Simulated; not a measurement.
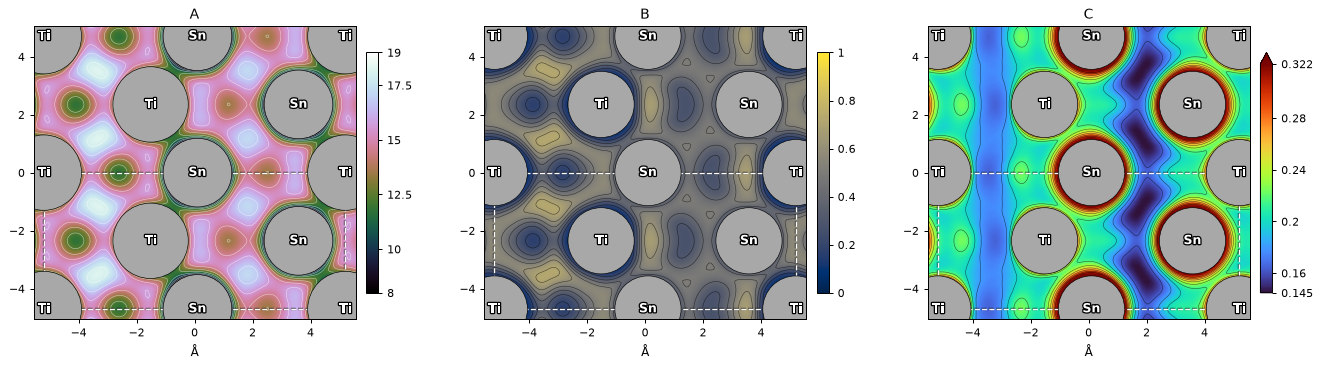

Ti$_{3}$Sn: 3 fields on the (100) plane of the conventional cell, with unlabelled colour scales. Grey discs cover the atomic cores.

Space group Cmcm; a structure from a database of computed crystals, not necessarily the ambient phase; changed on purpose from its base cell (volume × 0.97, shape and atoms relaxed); computed pressure about 4 GPa in this cell; computed without spin polarisation.

Computed with DFT PBE, scalar-relativistic, plane waves, PAW.

```
CELL_PARAMETERS angstrom
5.71426 0.00000 0.00000
0.00000 10.40313 0.00000
0.00000 0.00000 4.70502
ATOMIC_POSITIONS crystal
Ti 0.00000 0.82299 0.25000
Ti 0.50000 0.32299 0.25000
Ti 0.00000 0.17701 0.75000
Ti 0.50000 0.67701 0.75000
Ti 0.24145 0.07365 0.25000
Ti 0.74145 0.57365 0.25000
Ti 0.24145 0.92635 0.75000
Ti 0.74145 0.42635 0.75000
Ti 0.25855 0.42635 0.75000
Ti 0.75855 0.92635 0.75000
Ti 0.25855 0.57365 0.25000
Ti 0.75855 0.07365 0.25000
Sn 0.00000 0.33250 0.25000
Sn 0.50000 0.83250 0.25000
Sn 0.00000 0.66750 0.75000
Sn 0.50000 0.16750 0.75000
```

### The panels show electron localisation function, electrostatic potential energy of an electron and valence pseudo-density in some order. Assign them.

Panel A: electrostatic potential energy of an electron (low next to the atoms, rising into the space between them). Panel B: electron localisation function. Panel C: valence pseudo-density. From the grid: Ti–Sn (2.85 Å): the density is about 0.24 e/Å³ at the midpoint; the ELF is about 0.35 at the midpoint.

Time and hardware: the PBE fixed-volume relaxation behind this (8 atoms in its input) took 1.8 min on 2 threads of Arm Neoverse V2, with a peak memory of 0.89 GiB. Command: `dft run input.yaml --threads 2 --pin off --max-ram 5120MiB --backend cpu --events-out ev --progress --plain --runs-dir out`. The host was shared, and the program was a development build.
